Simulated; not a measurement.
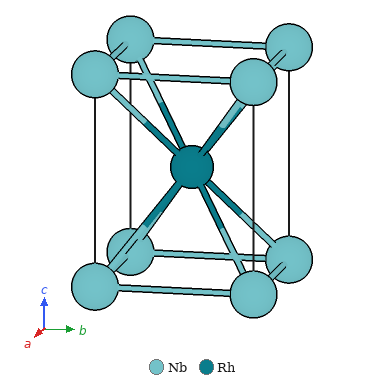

System: NbRh, space group P4/mmm (No. 123). The picture shows the cell.

Structure:
```yaml
crystal:
  lattice:
    - [2.84200, 0.00000, 0.00000]
    - [0.00000, 2.84200, 0.00000]
    - [0.00000, 0.00000, 3.80900]
  atoms:
    - { symbol: Nb, position: [0.00000, 0.00000, 0.00000] }
    - { symbol: Rh, position: [0.50000, 0.50000, 0.50000] }
```

Method: all atoms of one element of a crystal moved along a line, all else fixed, by plane-wave density functional theory with PAW datasets, free energies less that of the undisturbed cell, pressure positive in compression; scalar-relativistic. Level: PBEsol, no spin polarisation.

- wave cutoff: 420 eV
- k mesh: 16×16×12
- occupations: Gaussian
- smearing width: 0.15 eV
- k shift: (0, 0, 0) (mesh steps)
- start: as given
- moved element: Rh
- direction: (1, 0, 0) (Cartesian unit vector)

The points at displacement −0.075, −0.025, 0.05 and 0.1 follow from computed ones by symmetry.

Predict the energy change, force along the direction (sum over moved atoms) and pressure against displacement. The displacement takes the values −0.1000, −0.0750, −0.0500, −0.0250, 0.0000, 0.0125, 0.0250, 0.0375, 0.0500, 0.0625, 0.0750, 0.0875, 0.1000 Å.

The energy change is 0.0215 eV/cell at displacement −0.1000 Å and 0.0215 eV/cell at 0.1000 Å; the lowest computed point is at displacement 0.0000 Å (0.0000 eV/cell). The force along the direction (sum over moved atoms) falls from 0.4324 eV/Å at displacement −0.1000 Å to −0.4324 eV/Å at 0.1000 Å, and changes sign near 0.000 Å. The pressure goes from −0.242 GPa at displacement −0.1000 Å to −0.242 GPa at 0.1000 Å, not monotonically, with a low of −0.749 GPa at 0.0000 Å. The harmonic force constant k (E = k x²/2 near the start) is 4.28 eV/Å².

```
displacement (Å)  energy change (eV/cell)  force along the direction (sum over moved atoms) (eV/Å)  pressure (GPa)
         -0.1000                   0.0215                                                   0.4324          -0.242
         -0.0750                   0.0121                                                   0.3229          -0.464
         -0.0500                   0.0054                                                   0.2146          -0.622
         -0.0250                   0.0013                                                   0.1071          -0.717
          0.0000                   0.0000                                                   0.0000          -0.749
          0.0125                   0.0003                                                  -0.0535          -0.741
          0.0250                   0.0013                                                  -0.1071          -0.717
          0.0375                   0.0030                                                  -0.1607          -0.678
          0.0500                   0.0054                                                  -0.2146          -0.622
          0.0625                   0.0084                                                  -0.2686          -0.551
          0.0750                   0.0121                                                  -0.3229          -0.464
          0.0875                   0.0164                                                  -0.3775          -0.361
          0.1000                   0.0215                                                  -0.4324          -0.242
```

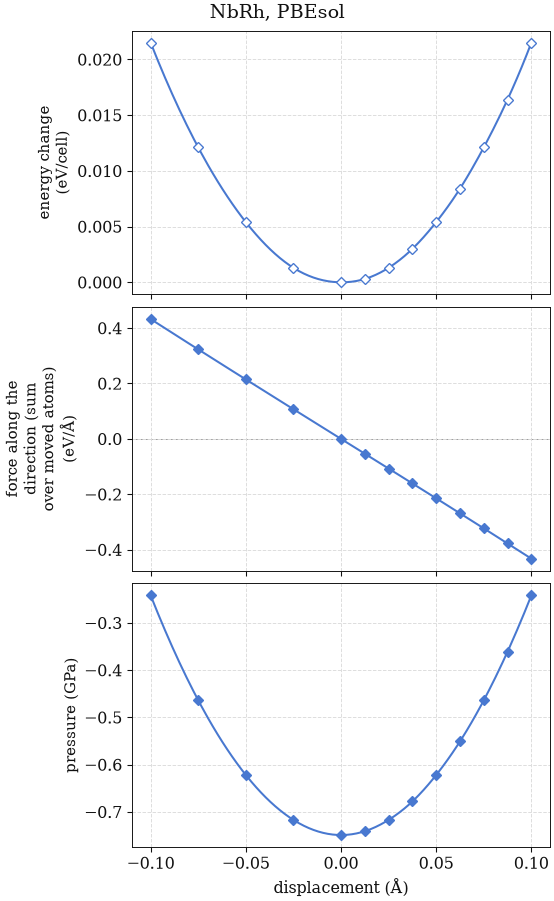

Caveats: reference crystal is not relaxed.

Run times: 9 of the runs behind this (PBEsol single point; inputs of 2 atoms) needed 7.9 to 26 s of wall time each (median 19 s), on one thread of Arm Neoverse V2 or Intel Xeon Platinum 8488C (Sapphire Rapids). Launch command: `dft run input.yaml --threads 1 --pin off --max-ram 2560MiB --backend cpu --events-out ev --progress --plain --runs-dir out`. The hosts were shared with other jobs. The program was a development build.
